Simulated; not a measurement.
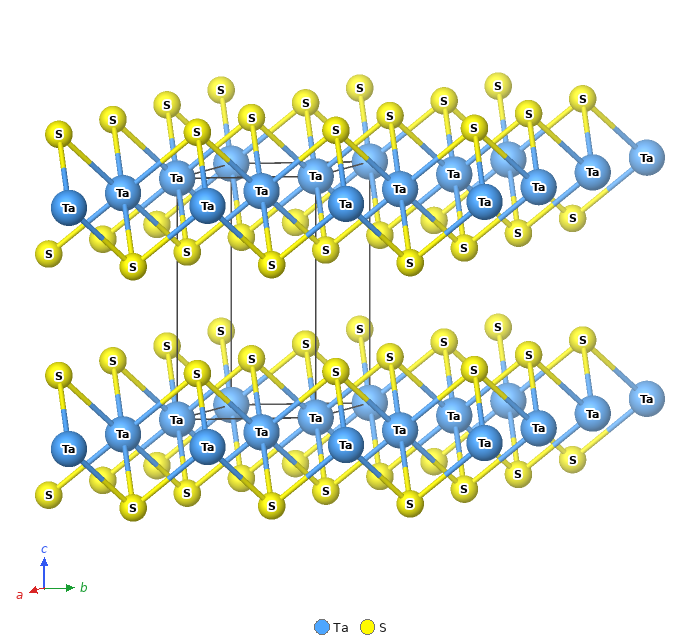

TaS2 (space group P-3m1, No. 164). Coordinates: the end point of a relaxation with the program, DFT PBE+D3(BJ), scalar-relativistic, plane waves, PAW.

Bonds are taken as S–Ta below 2.8 Å. Atoms with one bond or none are removed and atoms with two bonds are replaced by edges, until no such atom is left.

Q: What kind of net remains, and which atoms are its nodes?

A: A binodal (3,6)-connected, two-periodic (layers) net: S is a 3-connected node; Ta is a 6-connected node, in the ratio 2:1.

Q: Which named net is it?

A: It is the kgd net, known from the layers of CdI2 (1T type).

Q: How do the layers lie?

A: The layers lie parallel to (001).

Q: How many nodes does the smallest cycle have?

A: Four.

A run of the PBE+D3(BJ) cell relaxation behind this (3 atoms in its input) took 29 s (wall time) on one thread of Arm Neoverse V2, with a peak memory of 0.4 GiB. The host was shared with other jobs. The program was a development build.
